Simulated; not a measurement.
Input

```
crystal:
  lattice:
    - [3.2794224102, 0.0, 0.0]
    - [-1.6397112051, 2.840063117, 0.0]
    - [0.0, 0.0, 44.27320118]
  atoms:
    - { symbol: Se, position: [0.6666666667, 0.3333333333, 0.3962269506] }
    - { symbol: V, position: [0.0, 0.0, 0.4323898288] }
    - { symbol: Se, position: [0.3333333333, 0.6666666667, 0.4678213177] }
    - { symbol: Se, position: [0.6666666667, 0.3333333333, 0.5321786823] }
    - { symbol: V, position: [0.0, 0.0, 0.5676101712] }
    - { symbol: Se, position: [0.3333333333, 0.6666666667, 0.6037730494] }
  periodic: [true, true, false]
basis:
  ecutwfc: 420
kpoints:
  mp_grid: { grid: [12, 12, 1] }
hamiltonian:
  xc: lda
scf:
  occupations: { method: gaussian, width: 0.1 }
output:
  forces: true
  stress: true
  eigenvalues: true
  write_density: true
  write_potential: true
  elf: true
  volumetric_format: npy
relax:
  adjacent_minimum: "off"
  f_tol: 0.005
  max_steps: 50
  cell: { stress_2d_tol: 0.02 }
```

Command:

```sh
dft run input.yaml --threads 4 --pin off --max-ram 10240MiB --backend cpu --events-out ev --progress --plain --runs-dir out
```

The fields are those of the relaxed geometry.

Computed without spin polarisation.

Theory: DFT LDA, scalar-relativistic, plane waves, PAW.

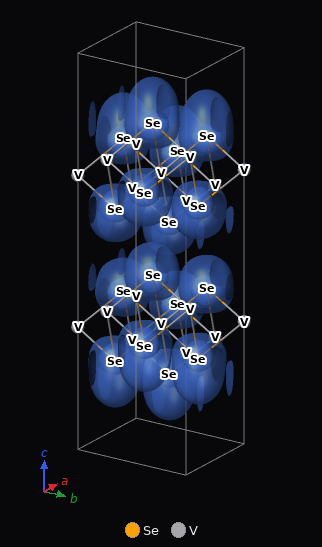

VSe$_{2}$ (slab). Isosurface of the electron localisation function at 0.7 (blue), seen at an oblique angle. Only the valence region is drawn (cores and ρ < 0.01 e/Å³ removed). Sticks mark near contacts.

In a PAW calculation such maps are meaningful between the atoms, not at the nuclei.

**Identify the bonds, lone pairs and shells in this picture.**

The ELF exceeds this value in four regions wrapped around Se (the valence shell of each), counted in one cell of 6 atoms. Counts are for one cell; the picture repeats the cell along the surface. Profiles from the grid: V–Se (2.43 Å): the ELF is about 0.50 at the midpoint.

**Does the calculation give a band gap?**

It has no gap at the Fermi level at this level of theory.

Run time: the LDA cell relaxation behind this (6 atoms in its input) needed 69 s of wall time on 4 threads of Arm Neoverse V1, with a peak memory of 1 GiB. The host was shared, and the program was a development build.
